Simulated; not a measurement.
**Ga12P12CO (slab): density, localisation and related maps**

```yaml
crystal:
  lattice:
    - [7.70157, 0.00000, 0.00000]
    - [-3.85079, 6.66976, 0.00000]
    - [0.00000, 0.00000, 27.22435]
  atoms:
    - { symbol: P, position: [0.50000, 0.00000, 0.31222] }
    - { symbol: P, position: [0.50000, 0.50000, 0.31222] }
    - { symbol: P, position: [0.00000, 0.00000, 0.31222] }
    - { symbol: P, position: [0.00000, 0.50000, 0.31222] }
    - { symbol: Ga, position: [0.16667, 0.83333, 0.34109] }
    - { symbol: Ga, position: [0.16667, 0.33333, 0.34109] }
    - { symbol: Ga, position: [0.66667, 0.83333, 0.34109] }
    - { symbol: Ga, position: [0.66667, 0.33333, 0.34109] }
    - { symbol: P, position: [0.66667, 0.83333, 0.42771] }
    - { symbol: P, position: [0.66667, 0.33333, 0.42771] }
    - { symbol: P, position: [0.16667, 0.83333, 0.42771] }
    - { symbol: P, position: [0.16667, 0.33333, 0.42771] }
    - { symbol: Ga, position: [0.33266, 0.66734, 0.45458] }
    - { symbol: Ga, position: [0.33266, 0.16533, 0.45458] }
    - { symbol: Ga, position: [0.83467, 0.66734, 0.45458] }
    - { symbol: Ga, position: [0.83333, 0.16667, 0.45463] }
    - { symbol: P, position: [0.84049, 0.67024, 0.54502] }
    - { symbol: P, position: [0.83333, 0.16667, 0.54509] }
    - { symbol: P, position: [0.32976, 0.67024, 0.54502] }
    - { symbol: P, position: [0.32976, 0.15951, 0.54502] }
    - { symbol: Ga, position: [0.50000, 0.50000, 0.56350] }
    - { symbol: Ga, position: [0.50350, 0.00175, 0.57380] }
    - { symbol: Ga, position: [0.99825, 0.49650, 0.57380] }
    - { symbol: Ga, position: [0.99825, 0.00175, 0.57380] }
    - { symbol: C, position: [0.50000, 0.50000, 0.64181] }
    - { symbol: O, position: [0.50000, 0.50000, 0.68379] }
```

Relaxed with some atoms or directions held in place (force components of up to 0.8 eV/Å remain).

Level of theory: DFT PBE+D3(BJ), scalar-relativistic, plane waves, PAW.

The density is the valence pseudo-density of a PAW calculation; it isn't the true density close to the nuclei.

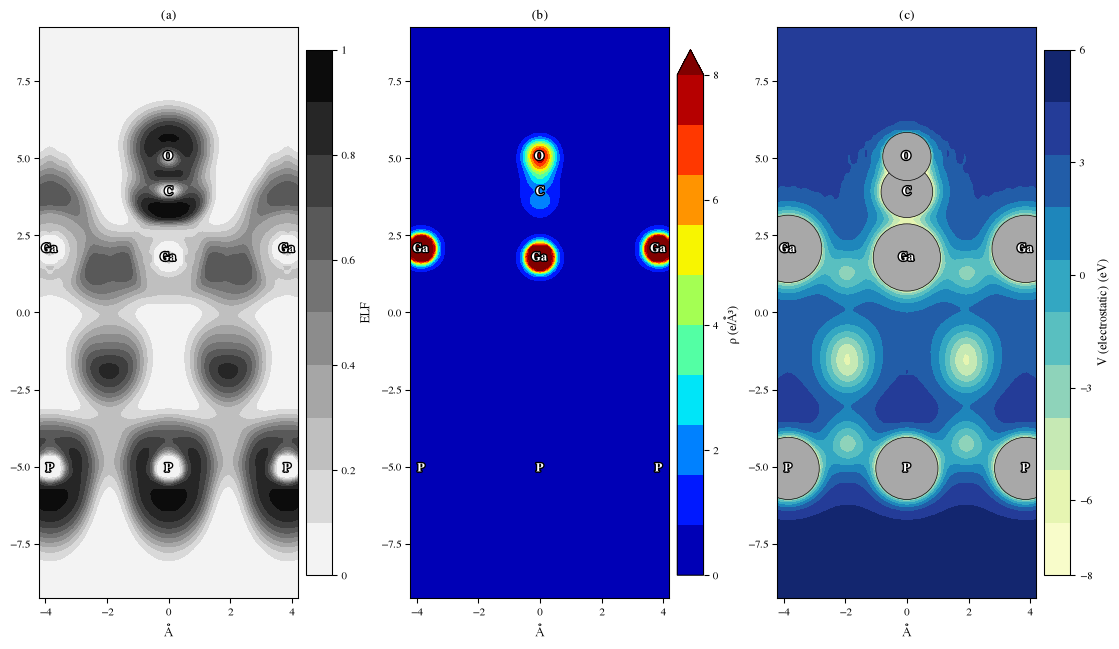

Figure 1. (a) ELF; (b) valence pseudo-density; (c) electrostatic potential (local pseudopotential plus Hartree) felt by an electron on the (010) plane of the calculation cell, a cut from vacuum to vacuum. Grey discs cover the atomic cores in the potential map.

### Read the bonding off the picture.

- Atoms in the plane: P, Ga, C and O.
- C–O (1.14 Å): the density is about 4 e/Å³ at the midpoint; the ELF peaks at about 0.85 between the atoms.
- Ga–C (2.13 Å): ρ is about 0.5 e/Å³ halfway; the ELF peaks at about 0.95 in the valence shell of C, 0.7 Å from its nucleus, and is about 0.40 at the midpoint.
- The density dies away to nearly zero in the vacuum.
- The ELF also peaks beside P and O, away from the bonds: lone-pair regions.
- The features right at Ga lie inside the PAW spheres, where the map follows smoothed inner orbitals and isn't to be read closely.

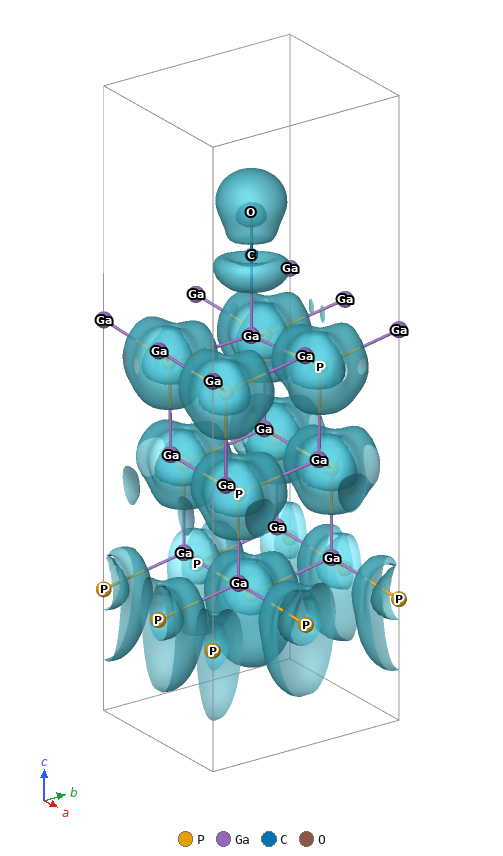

Figure 2. Isosurface of the ELF at 0.7 (cyan), seen slightly off an axis. Only the valence region is drawn (cores and ρ < 0.01 e/Å³ removed). Sticks mark near contacts.

### What do the ELF domains correspond to?

The surface consists of one lobe of the valence shell of C pointing towards Ga (polar bonds), one region on O in which the atom's valence shell and bonds are merged and twelve regions on P in which the atom's valence shell and bonds are merged, counted in one cell of 26 atoms. Counts are for one cell; the picture repeats the cell along the surface.

### Metal or insulator at this level of theory?

It is gapless in this calculation (a metal or semimetal).

Time and hardware: the PBE+D3(BJ) relaxation behind this (26 atoms in its input) took 4 min of wall time on 4 threads of Intel Xeon Platinum 8259CL (Skylake/Cascade Lake), with a peak memory of 4.1 GiB. Command: `dft run input.yaml --threads 4 --pin off --max-ram 10240MiB --backend cpu --events-out ev --progress --plain --runs-dir out`. The host was shared, so the time is rough. The program was a development build.
